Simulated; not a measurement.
System: TiGeSb.

Input

```
crystal:
  lattice:
    - [3.7022, 0.0, 0.0]
    - [0.0, 3.7022, 0.0]
    - [0.0, 0.0, 8.2137]
  atoms:
    - { symbol: Ti, position: [0.5, 0.0, 0.24875] }
    - { symbol: Ti, position: [0.0, 0.5, 0.75125] }
    - { symbol: Ge, position: [0.0, 0.0, 0.0] }
    - { symbol: Ge, position: [0.5, 0.5, 0.0] }
    - { symbol: Sb, position: [0.5, 0.0, 0.61556] }
    - { symbol: Sb, position: [0.0, 0.5, 0.38444] }
basis:
  ecutwfc: 420
kpoints:
  mp_grid: { grid: [10, 10, 6] }
hamiltonian:
  xc: pbe
scf:
  occupations: { method: gaussian, width: 0.1 }
output:
  forces: true
  stress: true
  eigenvalues: true
  write_density: true
  write_potential: true
  elf: true
  volumetric_format: npy
relax:
  adjacent_minimum: "off"
  f_tol: 0.005
  max_steps: 80
  cell: { stress_tol: 0.05 }
```

Launched as:

```sh
dft run input.yaml --threads 1 --pin off --max-ram 2560MiB --backend cpu --events-out ev --progress --plain --runs-dir out
```

Below, planes, directions and counts refer to the conventional cell (a = 3.73 Å, b = 3.73 Å, c = 8.26 Å, α = 90.00°, β = 90.00°, γ = 90.00°).

The fields are those of the relaxed geometry.

Space group P4/nmm; computed without spin polarisation.

Method: DFT PBE, scalar-relativistic, plane waves, PAW.

**What will maps of the valence pseudo-density and electron localisation function show?**

Ti–Ge (2.77 Å): the density is about 0.27 e/Å³ at the midpoint; the ELF is about 0.45 at the midpoint.
Ti–Sb (3.05 Å): ρ at the midpoint is about 0.23 e/Å³, with its minimum of 0.2 e/Å³ about 1.3 Å from Ti; the ELF peaks at about 0.65 between the atoms.

**Does the calculation give a band gap?**

It has no gap at the Fermi level at this level of theory.

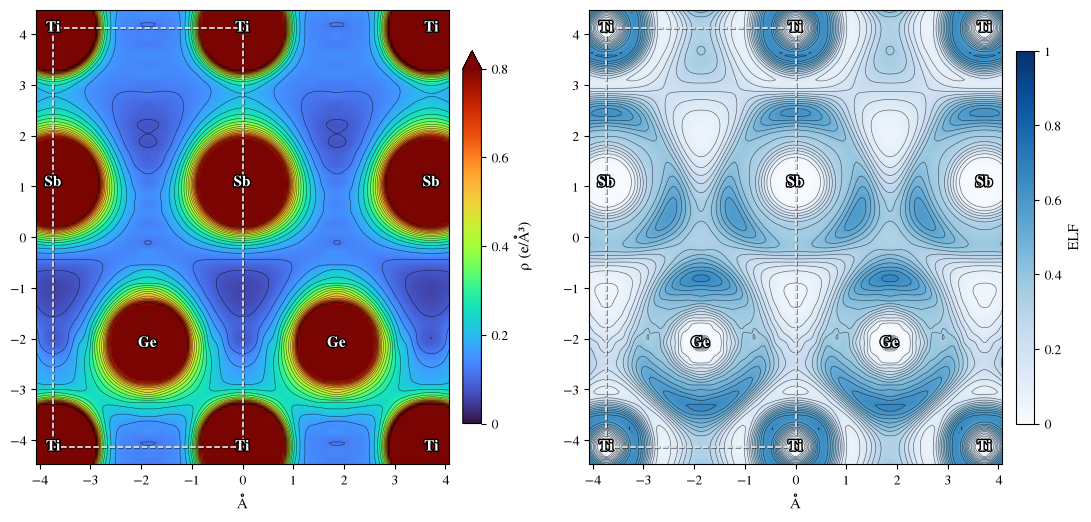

Computed valence pseudo-density and electron localisation function on the (100) plane of the conventional cell, in this order. 

The density is the valence pseudo-density of a PAW calculation; it isn't the true density close to the nuclei.

Time and hardware: the PBE cell relaxation behind this (6 atoms in its input) took 94 s of wall time on one thread of AMD EPYC 9R14 (Zen 4). The host was shared with other jobs. The program was a development build.
